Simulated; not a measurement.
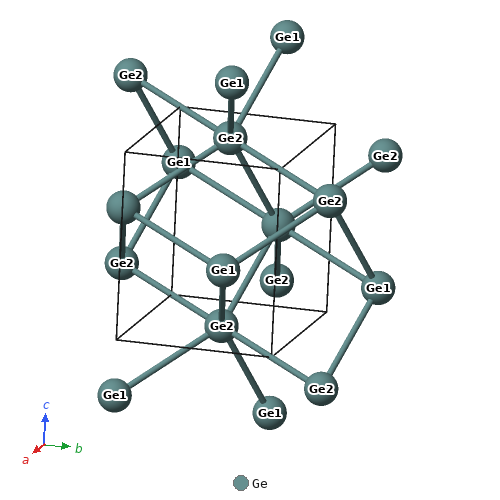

The system is Ge (I4_1/amd, No. 141; 2 atoms in the cell); the picture shows the reference structure. 
- The cell is strained homogeneously, by one strain along x and y and another along z, with fractional coordinates fixed (x along [1 0 0], z along [0 0 1] of the conventional cell).
- First axis: strain along x and y. Second axis: strain along z.
- The grid has 5 × 5 points.
- Energies: meV/atom, counted from the unstrained cell.
- The reference cell is the one listed in the database, not relaxed at this level.
- Theory: DFT PBEsol, scalar-relativistic, plane waves, PAW. Settings: cutoff 420 eV, k-mesh 20×20×20, gaussian smearing 0.15 eV, no spin polarisation.

Its coordinates:

```yaml
crystal:
  lattice:
    - [-2.57449, 2.57449, 1.39741]
    - [2.57449, -2.57449, 1.39741]
    - [2.57449, 2.57449, -1.39741]
  atoms:
    - { symbol: Ge, position: [0.25000, 0.75000, 0.50000] }
    - { symbol: Ge, position: [0.50000, 0.50000, 0.00000] }
```

Range: strain along x and y from −3.0 to 3.0 %; strain along z from −3.0 to 3.0 %.

What will the energy surface look like?

The lowest grid point is at strain along x and y = −1.5 %, strain along z = 1.5 %, −0.1 meV/atom from the unstrained cell. The bottom of the well lies between grid points, at about strain along x and y = −0.8 %, strain along z = 0.7 %, about 0.83 meV/atom lower on the interpolated surface. No other kind of well shows on this grid. The highest grid point, strain along x and y = 3.0 %, strain along z = 3.0 %, lies 39.7 meV/atom above the lowest. Round the minimum the valley is somewhat tilted: raising strain along x and y shifts the best value of strain along z downwards (coupling k₁₂/√(k₁₁k₂₂) about 0.5).

| strain along z ↓, strain along x and y → | −3.0 | −1.5 | 0.0 | 1.5 | 3.0 |
| --- | --- | --- | --- | --- | --- |
| 3.0 | 7.9 | 1.6 | 5.9 | 19.1 | 39.6 |
| 1.5 | 8.8 | −0.1 | 1.6 | 12.2 | 30.2 |
| 0.0 | 12.9 | 1.1 | 0.0 | 7.8 | 23.6 |
| −1.5 | 20.5 | 5.7 | 1.5 | 6.6 | 20.3 |
| −3.0 | 32.4 | 14.0 | 6.6 | 9.3 | 20.8 |

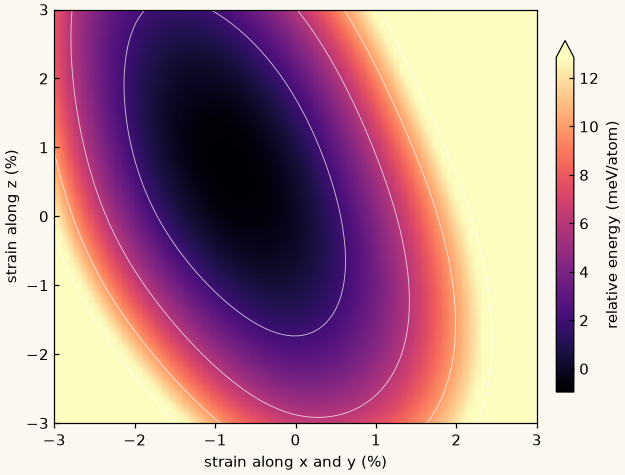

Drawn: a smooth colour map with a few white contour lines, one colour for all values above the top of the scale. Between grid points the surface is interpolated.
